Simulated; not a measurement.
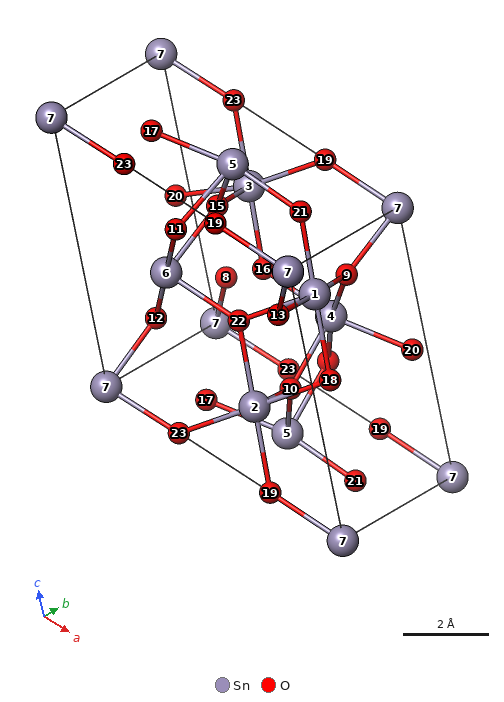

The structure (ball-and-stick view of the cell of the calculation, seen slightly off an axis; atoms are numbered from 1 in the order of the input). An atom can appear more than once, as a periodic image. Near neighbours in the periodic cell (some may lie outside the picture): Sn has 6 O at 2.01 to 2.12 Å; O has 2 Sn at 2.01 to 2.09 Å; O has 3 Sn at 2.05 to 2.12 Å.

# Single-point calculation of Sn7O16 (part 1 of 2)

System: Sn7O16 (defect cell, 23 atoms in the cell).
Method: DFT, PBE, plane waves, PAW, spin-polarised.

The structure derives from a Materials Project entry. Some settings of this run were made unusual or wrong on purpose. Figures and captions count atoms from 1; the log counts them from 0 in places.

**Input**
```yaml
crystal:
  lattice:
    - [-4.8271903445, -4.8271903445, 0.0]
    - [-4.8271903445, 4.8271903445, 0.0]
    - [4.8271903445, 0.0, -6.4763045098]
  atoms:
    - { symbol: Sn, position: [0.8783480487, 0.377545997, 0.7535979038] }
    - { symbol: Sn, position: [0.6243609508, 0.1247814582, 0.2504835981] }
    - { symbol: Sn, position: [0.370238977, 0.8720553831, 0.747378013] }
    - { symbol: Sn, position: [0.7194105877, 0.741169033, 0.4949562795] }
    - { symbol: Sn, position: [0.5290599562, 0.5083382222, 0.0059354601] }
    - { symbol: Sn, position: [0.250925855, 0.2520911307, 0.5049574082] }
    - { symbol: Sn, position: [0.9976872621, 0.9974906285, -0.0041248321] }
    - { symbol: O, position: [0.124799636, 0.943651964, 0.2508250634], spin: 0.333 }
    - { symbol: O, position: [0.8726646015, 0.6800235209, 0.751825309] }
    - { symbol: O, position: [0.6349778179, 0.4308877332, 0.25120578] }
    - { symbol: O, position: [0.3807949075, 0.1855002488, 0.7554682966] }
    - { symbol: O, position: [0.1236879911, 0.3058845036, 0.2499857384], spin: 0.333 }
    - { symbol: O, position: [0.8676755568, 0.0640335871, 0.7453831503] }
    - { symbol: O, position: [0.6136198689, 0.8186679862, 0.2497212105] }
    - { symbol: O, position: [0.37599617, 0.5695215934, 0.7490796239] }
    - { symbol: O, position: [0.4291480628, 0.7514057767, 0.5025478496], spin: 0.333 }
    - { symbol: O, position: [0.2088689405, 0.4383389246, -0.0365717786], spin: 0.333 }
    - { symbol: O, position: [0.9425630126, 0.2530013041, 0.5007308108] }
    - { symbol: O, position: [0.6913778598, -0.0018512711, -0.0005457146] }
    - { symbol: O, position: [0.0396748098, 0.8111558119, 0.537526648], spin: 0.333 }
    - { symbol: O, position: [0.8193340943, 0.4981360041, -0.0016255797], spin: 0.333 }
    - { symbol: O, position: [0.5572439846, 0.2515429953, 0.5014504963] }
    - { symbol: O, position: [0.3060930715, -0.0033807217, 0.0002349068] }
  host:
    lattice:
      - [4.8271903445, 0.0, 0.0]
      - [0.0, 4.8271903445, 0.0]
      - [0.0, 0.0, 3.2381522549]
    atoms:
      - { symbol: Sn, position: [0.5, 0.5, 0.5] }
      - { symbol: Sn, position: [0.0, 0.0, 0.0] }
      - { symbol: O, position: [0.1934234769, 0.8065765231, 0.5] }
      - { symbol: O, position: [0.8065765231, 0.1934234769, 0.5] }
      - { symbol: O, position: [0.3065765231, 0.3065765231, 0.0] }
      - { symbol: O, position: [0.6934234769, 0.6934234769, 0.0] }
basis:
  ecutwfc: 420
  xc_grid: 2
kpoints:
  mp_grid: { grid: [3, 3, 3], shift: [0.0, 0.0, 0.0] }
hamiltonian:
  xc: pbe
scf:
  occupations: { method: fermi_dirac, width: 2.0 }
  max_iter: 75
output:
  forces: true
  eigenvalues: true
magnetization:
  spin_polarized: true
```

Launched with:
```bash
dft run input.yaml --threads 4 --pin off --max-ram 10240MiB --backend cpu --events-out ev --progress --plain --runs-dir out
```

**Log**
```
band count auto-derived: 259 (N_el = 194.0; filled up to band 97; 121 by the electrons, moments and atoms)
Engine: dft, aarch64-unknown-linux-gnu
Pseudopotentials: kind: paw
Pseudopotential: Sn, paw, valence charge 14, recommended cutoff 420 eV (normal), Sn.paw
Pseudopotential: O, paw, valence charge 6, recommended cutoff 420 eV (normal), O.paw
Functional definition: PBE
  parameter kappa = 0.804
  parameter beta = 0.06672455060314922
  exchange = pbe_x(kappa = kappa, mu = beta*pi^2/3)
  correlation = pbe_c(beta = beta)
Crystal: 23 atoms, lattice volume = 301.819 Å³
Basis set: ecut = 420 eV, 5921 PW (Γ), exchange–correlation on 96×96×108 points (8 copies of the dense FFT grid, shifted against one another)
Bands: 259, of which v1, the nominal top of the filled ones, is band 97 counted from 1 (96 counted from 0)
Symmetry: 1 space group operations
Space group: P1 (ITA 1), of the structure as read, at distance tolerance 6.7e-5 Å
Magnetic group: BNS 1.1 (UNI 1), of the structure as read, at distance tolerance 6.7e-5 Å
k-points: 14 of 27 (time reversal used)
Non-local potential: Sn, projectors of the file, l = 0: 2, l = 1: 2, l = 2: 2, l = 3: 2
Non-local potential: O, projectors of the file, l = 0: 2, l = 1: 2, l = 2: 1
PAW form: soft (Blöchl's): semilocal exchange-correlation on the pseudo side does not see the compensation charge
PAW one-centre angular grid: Sn, 590 points (default); XC on 64 Gauss nodes
PAW one-centre angular grid: O, 110 points (default); XC on 64 Gauss nodes
Initial density: superposition of atomic densities (chi_scale 0.1, normalization cell, long waves kept (reshape's long-wave potential 0.23 eV rms))
Starting moments: Σ|m| = 1.998 μB on 6 of 23 sites
Initial wavefunctions: pseudopotential atomic-orbital guess
Functional: x = pbe(κ = 0.804, μ = 0.2195149727645171), c = pbe(β = 0.06672455060314922)
SCF iter   1: F=—  HF=-51278.911026 eV  |F-HF|=—  |Δ(HF+E_count)|=         —  Δρ=3.43e-2 (↑3.43e-2 ↓3.15e-2)  dr2=1.13e1  dr2_m=2.66e-1  M=0.517 μB ∫|m|=0.609 μB  β_m=0.30  ethr=3.10e-3  ⟨swp⟩=8.9  Hψ=40669  notcnv=0
preconditioner: auto → Kerker (q_TF=auto, 2.535 Å⁻¹)  [metal: Δε(μ)=0.052 eV  Ē_g=33.384 eV  σ=2.000 eV  W_gap=0.01  n_scr=84 (ndim 8)  ℏωp=29.8 eV  f_vac=0.027  D(μ)=5.80/eV (n_scr^D=34)]
spin=Collinear: Kerker preconditioning applied to the charge; magnetization (m = ρ↑ − ρ↓) channel mixes plain (no charge-response kernel on spin).
SCF iter   2: F=—  HF=-51277.363104 eV  |F-HF|=—  |Δ(HF+E_count)|=    1.55e0  Δρ=2.27e-2 (↑2.18e-2 ↓2.27e-2)  dr2=4.63e0  dr2_m=1.78e-1  M=0.386 μB ∫|m|=0.471 μB  β_m=0.30  ethr=3.10e-3  ⟨swp⟩=1.0  Hψ=8344  notcnv=0
SCF iter   3: F=—  HF=-51276.195411 eV  |F-HF|=—  |Δ(HF+E_count)|=    1.17e0  Δρ=1.24e-2 (↑1.04e-2 ↓1.24e-2)  dr2=1.11e0  dr2_m=1.16e-1  M=0.294 μB ∫|m|=0.370 μB  β_m=0.30  ethr=2.39e-3  ⟨swp⟩=1.0  Hψ=7252  notcnv=0
SCF iter   4: F=—  HF=-51275.851067 eV  |F-HF|=—  |Δ(HF+E_count)|=   3.44e-1  Δρ=7.05e-3 (↑7.05e-3 ↓5.94e-3)  dr2=2.16e-1  dr2_m=7.46e-2  M=0.230 μB ∫|m|=0.297 μB  β_m=0.30  ethr=5.74e-4  ⟨swp⟩=1.9  Hψ=10174  notcnv=0
SCF iter   5: F=—  HF=-51275.847057 eV  |F-HF|=—  |Δ(HF+E_count)|=   4.01e-3  Δρ=4.78e-3 (↑4.31e-3 ↓4.78e-3)  dr2=7.09e-2  dr2_m=4.73e-2  M=0.181 μB ∫|m|=0.238 μB  β_m=0.30  ethr=1.11e-4  ⟨swp⟩=1.1  Hψ=7812  notcnv=0
SCF iter   6: F=—  HF=-51275.861234 eV  |F-HF|=—  |Δ(HF+E_count)|=   1.42e-2  Δρ=4.04e-3 (↑3.17e-3 ↓4.04e-3)  dr2=2.72e-2  dr2_m=3.02e-2  M=0.142 μB ∫|m|=0.191 μB  β_m=0.30  ethr=3.66e-5  ⟨swp⟩=1.2  Hψ=7303  notcnv=0
SCF iter   7: F=—  HF=-51275.864626 eV  |F-HF|=—  |Δ(HF+E_count)|=   3.39e-3  Δρ=2.78e-3 (↑2.63e-3 ↓2.78e-3)  dr2=5.65e-3  dr2_m=1.93e-2  M=0.112 μB ∫|m|=0.153 μB  β_m=0.30  ethr=1.40e-5  ⟨swp⟩=2.4  Hψ=9866  notcnv=0
Mixer restart at iter 7: flushing history
spin-set hold released at iteration 7 (site moments contracting): the magnetisation degrees of freedom join the quasi-Newton model from the next iteration; the mixer history was flushed
SCF iter   8: F=—  HF=-51275.869043 eV  |F-HF|=—  |Δ(HF+E_count)|=   4.42e-3  Δρ=2.21e-3 (↑2.12e-3 ↓2.21e-3)  dr2=4.40e-3  dr2_m=1.24e-2  M=0.089 μB ∫|m|=0.124 μB  β_m=0.60  ethr=2.91e-6  ⟨swp⟩=1.2  Hψ=7287  notcnv=0
SCF iter   9: F=—  HF=-51275.877196 eV  |F-HF|=—  |Δ(HF+E_count)|=   8.15e-3  Δρ=4.09e-4 (↑3.55e-4 ↓4.09e-4)  dr2=1.45e-3  dr2_m=2.68e-4  M=0.011 μB ∫|m|=0.020 μB  β_m=0.67  ethr=2.27e-6  ⟨swp⟩=2.3  Hψ=11062  notcnv=0
SCF iter  10: F=—  HF=-51275.877433 eV  |F-HF|=—  |Δ(HF+E_count)|=   2.37e-4  Δρ=1.65e-4 (↑1.50e-4 ↓1.65e-4)  dr2=9.08e-4  dr2_m=4.32e-6  M=-0.002 μB ∫|m|=0.002 μB  β_m=0.71  ethr=7.49e-7  ⟨swp⟩=1.7  Hψ=7508  notcnv=0
SCF iter  11: F=—  HF=-51275.877431 eV  |F-HF|=—  |Δ(HF+E_count)|=   2.15e-6  Δρ=9.86e-5 (↑9.86e-5 ↓7.96e-5)  dr2=3.62e-4  dr2_m=4.82e-6  M=-0.002 μB ∫|m|=0.002 μB  β_m=0.86  ethr=4.68e-7  ⟨swp⟩=1.1  Hψ=7267  notcnv=0
SCF iter  12: F=—  HF=-51275.877453 eV  |F-HF|=—  |Δ(HF+E_count)|=   2.25e-5  Δρ=8.12e-5 (↑8.03e-5 ↓8.12e-5)  dr2=9.87e-5  dr2_m=1.39e-6  M=-0.000 μB ∫|m|=0.002 μB  β_m=0.78  ethr=1.87e-7  ⟨swp⟩=2.0  Hψ=10345  notcnv=0
SCF iter  13: F=—  HF=-51275.877336 eV  |F-HF|=—  |Δ(HF+E_count)|=   1.17e-4  Δρ=4.09e-5 (↑3.21e-5 ↓4.09e-5)  dr2=1.75e-5  dr2_m=6.54e-7  M=0.000 μB ∫|m|=0.001 μB  β_m=0.76  ethr=5.09e-8  ⟨swp⟩=2.0  Hψ=8799  notcnv=0
SCF iter  14: F=—  HF=-51275.877337 eV  |F-HF|=—  |Δ(HF+E_count)|=   4.63e-7  Δρ=1.53e-5 (↑1.53e-5 ↓1.16e-5)  dr2=2.08e-6  dr2_m=8.48e-8  M=0.000 μB ∫|m|=0.000 μB  β_m=0.73  ethr=9.04e-9  ⟨swp⟩=2.0  Hψ=8247  notcnv=0
SCF iter  15: F=—  HF=-51275.877337 eV  |F-HF|=—  |Δ(HF+E_count)|=   4.51e-7  Δρ=4.80e-6 (↑4.80e-6 ↓4.55e-6)  dr2=3.80e-7  dr2_m=3.16e-9  M=0.000 μB ∫|m|=0.000 μB  β_m=0.87  ethr=1.07e-9  ⟨swp⟩=1.9  Hψ=8351  notcnv=0
SCF iter  16: F=—  HF=-51275.877337 eV  |F-HF|=—  |Δ(HF+E_count)|=   2.62e-7  Δρ=5.49e-6 (↑5.25e-6 ↓5.49e-6)  dr2=3.77e-7  dr2_m=4.88e-10  M=0.000 μB ∫|m|=0.000 μB  β_m=0.74  ethr=1.96e-10  ⟨swp⟩=2.5  Hψ=11191  notcnv=0
SCF iter  17: F=—  HF=-51275.877337 eV  |F-HF|=—  |Δ(HF+E_count)|=   1.45e-8  Δρ=1.79e-6 (↑1.78e-6 ↓1.79e-6)  dr2=5.27e-8  dr2_m=1.10e-9  M=-0.000 μB ∫|m|=0.000 μB  β_m=0.84  ethr=5.15e-11  ⟨swp⟩=7.6  Hψ=27887  notcnv=0
SCF iter  18: F=-51275.877337 eV  HF=-51275.877337 eV  |F-HF|=4.08e-9  |Δ(HF+E_count)|=   2.72e-8  Δρ=8.12e-7 (↑7.77e-7 ↓8.12e-7)  dr2=9.27e-9  dr2_m=1.21e-10  M=-0.000 μB ∫|m|=0.000 μB  ethr=2.72e-11  ⟨swp⟩=3.0  Hψ=11493  notcnv=0
SCF 1 converged in 18 iterations: F = -51275.877337 eV  dr2 = 9.27e-9
  greatest PAW one-centre occupation: 0.995 electrons in one spin orbital (limit 2), on the Sn atom at site 1 (counted from 0), in its partial waves of l = 2
```

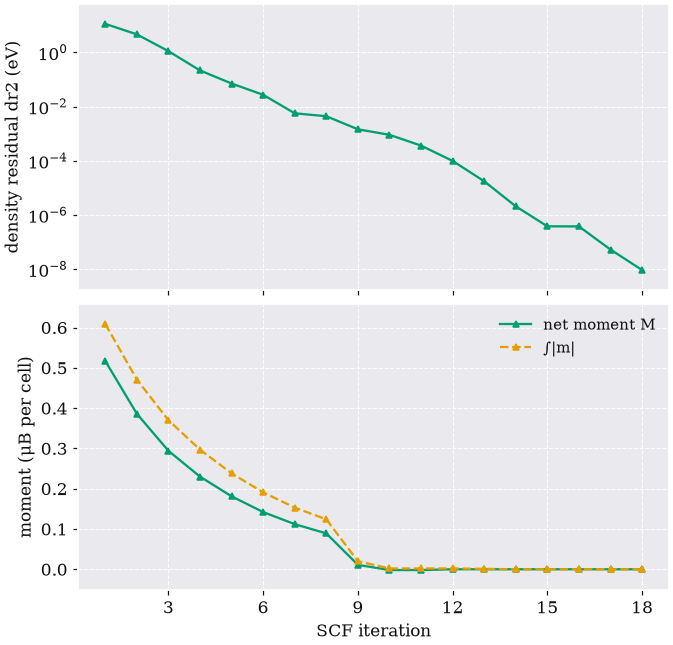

Convergence of the self-consistent field: density residual dr2 and magnetic moment against the SCF iteration. The residual falls at every step. The net moment goes from 0.5 to 0.0 μB per cell, and ∫|m| falls to zero.

```
WARN: the starting moments were not kept: the SCF closed with an absolute magnetisation of 1.1e-5 μB, where they sum to 1.998 μB in size (6 sites). That is at most 0.1 of that sum. Measured as dr2_m measures the in/out step, that magnetisation stands 1.1e-11 eV from none, at or under the dr2_threshold of 1.0e-7 eV: it is no larger than a step whose dr2_m would equal this threshold. The system may hold no moment; this SCF shows only that its start led to no more than that. To try another start: raise the starting moments (crystal.atoms[].spin, magnetization.per_species, magnetization.initial_magnetization, or on a non-collinear deck that types none of these the spinor_matrix: blocks that start its atoms; where the total moment is fixed, keep their sum and leave initial_magnetization as it is; typed ones take the place of any that the run laid by itself, positive ones on a crystal's lanthanoids without a Hubbard term where scf.initial_density.shell_occupations: [] is typed) or, if the notice of its spin-set hold's release reads "site moments contracting" or "site moments show no strong build", lengthen the hold (scf.mixing.spin_hold: { on: { confirm: 4 } }). Each may lead to a state that holds a moment. A second SCF, from the converged charge density, with the starting moments and any scf.initial_density.shell_occupations laid on it anew, would have followed, and was not run: the deck does not ask for one (magnetization.retry_lost_moments is false, the default). To let it run, set magnetization.retry_lost_moments: true and run the deck again, where that key's refused combinations let it; where memory then withholds it, that run's warning says so.
SCF converged after 18 iterations
Magnetization: -0.0000 μB (97.0000 up, 97.0000 down)
Absolute magnetization: 0.0000 μB (∫|ρ↑−ρ↓|, with the PAW one-centre terms)
Spin contamination: 0.0000 ħ² per cell (⟨S²⟩ above its minimum at these occupations)
Per-site moments (μB) at R_I (Å): [(1.3097934547602782e-8, 0.8298051389882956), (6.157688463709364e-9, 0.8614400763817336), (1.3011312423508314e-8, 0.829782266014618), (1.656755348037451e-8, 0.8285164560301325), (1.653942864589884e-8, 0.8285029995771355), (6.561134291698611e-10, 0.8495800579849389), (7.872317778136077e-10, 0.8494763982640529), (-6.634821640860112e-7, 0.8495800579849389), (-8.182026911766017e-8, 0.8532544808291692), (-9.215377573797173e-8, 0.8465399730798872), (7.189597719380913e-8, 0.8601755631309218), (-6.664710561964216e-7, 0.8494763982640529), (7.18877371634456e-8, 0.8600414769817091), (-9.053236903199705e-8, 0.84662848756195), (-8.216166232881467e-8, 0.8532702732747235), (-1.8312720492256429e-6, 0.8285164560301325), (-5.108795800279211e-7, 0.8563154074600997), (-4.24558776278448e-8, 0.8617585900204269), (-5.870380049331501e-8, 0.862373132266584), (-5.059630473389713e-7, 0.856381413391247), (-1.830589928762156e-6, 0.8285029995771355), (-5.835799393417419e-8, 0.8623671622338885), (-4.10765248073702e-8, 0.8618756422054695)]
Free energy (F): -51275.877337 eV
Harris-Foulkes:  -51275.877337 eV  (|F-HF|=4.08e-9)
Internal energy: -51193.886266 eV  (E = F + TS)
E sigma→0 (E₀):  -51234.881802 eV
Entropy (-TS):   -81.991071 eV (-3564.829 meV/atom)
Fermi energy:    9.589286 eV
--- Per-component energies (eV) ---
  E_band       = -750.819205
  E_kinetic    = 4143.362538
  E_local      = -12514.238078  (includes V_loc(G=0)·N_el)
  E_nonlocal   = 573.329013
  E_hartree    = 6168.839532
  E_xc         = -3837.970275
  E_vxc        = -2155.775297  (∫ρ·V_xc dr)
  E_paw        = -31533.398032  (= ΣΔE_a)
  E_vpaw       = -3135.217011  (= ΣTr[D̂ρ^β])
  E_aug_tail   = 0.038391  (compensation charges beyond the density's cutoff)
  E_ewald      = -14193.849355
  E_smearing   = -81.991071  (= −TS)
  E_closure    = 0.000000  (closes the sum)
  Σ components = -51275.877337   (vs F -51275.877337, Δ=0.00e0)
--- Forces (eV/Å), atoms counted from 1 ---
  atom   1  Sn    -0.10862607    -0.62242254    -0.86861176
  atom   2  Sn     0.00020907    -0.00038926     0.00139096
  atom   3  Sn     0.10939097     0.62167927     0.87093646
  atom   4  Sn    -0.41613638    -0.20514279    -0.24299537
  atom   5  Sn     0.41480646     0.20578032     0.24225623
  atom   6  Sn     0.18132908    -0.13829950     0.67936135
  atom   7  Sn    -0.17817984     0.13776554    -0.68059330
  atom   8  O      1.42047184    -1.44471962     0.06917128
  atom   9  O      0.24550725    -0.29714238     0.18229922
  atom  10  O      0.25559142    -0.50520949     0.29977621
  atom  11  O      0.16611292    -0.76239399     0.00374680
  atom  12  O     -1.42111226     1.44586267    -0.07113301
  atom  13  O     -0.16734127     0.76394098    -0.00137844
  atom  14  O     -0.25475182     0.50384625    -0.29836942
  atom  15  O     -0.24633520     0.29785344    -0.18304158
  atom  16  O      0.31487334     0.34847960     1.21664768
  atom  17  O      0.30125426     0.35954180    -0.78196180
  atom  18  O     -0.33455505    -0.29375720    -0.02021752
  atom  19  O     -0.30318883    -0.34757729     0.11512120
  atom  20  O     -0.30019543    -0.35919495     0.78126832
  atom  21  O     -0.31573438    -0.34912382    -1.21548126
  atom  22  O      0.30225566     0.34710325    -0.11447805
  atom  23  O      0.33435408     0.29351952     0.01628594
  max |Σ_I F_I| component: 1.93e-7 eV/Å
--- Band table (eV; the first three rows and the last of 28) ---
```
